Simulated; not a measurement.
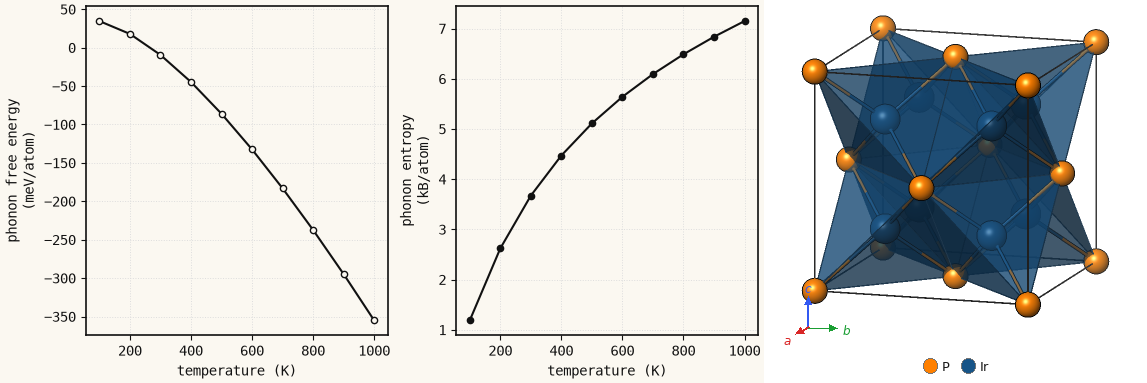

The figure shows the phonon free energy and phonon entropy against temperature for PIr₂, space group Fm-3m (No. 225). The conventional cell is drawn beside the plot.

Cell as given: a = 3.912 Å, b = 3.912 Å, c = 3.912 Å, α = 60.00°, β = 60.00°, γ = 60.00°; 3 atoms.

Calculation: plane-wave density functional theory, PAW datasets, Gaussian smearing 0.15 eV: harmonic lattice thermodynamics at fixed volume from displacements in the supercell given; kB is Boltzmann's constant. Level: PBEsol, no spin polarisation.

```tsv
setting	value
PAW set	soft_2
wave cutoff	420 eV
symmetry use	detected
k mesh of unit cell	10×10×10
supercell	(2, 2, 2)
```

The numbers behind the figure:

```json
{"temperature (K)": "100", "phonon free energy (meV/atom)": "35", "phonon entropy (kB/atom)": "1.188"}
{"temperature (K)": "200", "phonon free energy (meV/atom)": "18", "phonon entropy (kB/atom)": "2.621"}
{"temperature (K)": "300", "phonon free energy (meV/atom)": "-9", "phonon entropy (kB/atom)": "3.672"}
{"temperature (K)": "400", "phonon free energy (meV/atom)": "-45", "phonon entropy (kB/atom)": "4.471"}
{"temperature (K)": "500", "phonon free energy (meV/atom)": "-86", "phonon entropy (kB/atom)": "5.110"}
{"temperature (K)": "600", "phonon free energy (meV/atom)": "-132", "phonon entropy (kB/atom)": "5.640"}
{"temperature (K)": "700", "phonon free energy (meV/atom)": "-183", "phonon entropy (kB/atom)": "6.092"}
{"temperature (K)": "800", "phonon free energy (meV/atom)": "-237", "phonon entropy (kB/atom)": "6.486"}
{"temperature (K)": "900", "phonon free energy (meV/atom)": "-295", "phonon entropy (kB/atom)": "6.835"}
{"temperature (K)": "1000", "phonon free energy (meV/atom)": "-355", "phonon entropy (kB/atom)": "7.148"}
```

Note: a metal or a gap under 0.1 eV, low and unstable modes depend on mesh and smearing.

The PBEsol phonon run behind this took 1.7 min on 4 threads of AMD EPYC 7R43 (Zen 3), with a peak memory of 2.3 GiB. Command: `dft run input.yaml --threads 4 --pin off --max-ram 7168MiB --backend cpu --events-out ev --progress --plain --runs-dir out`. The host was shared, so the time is rough. The program was a development build.
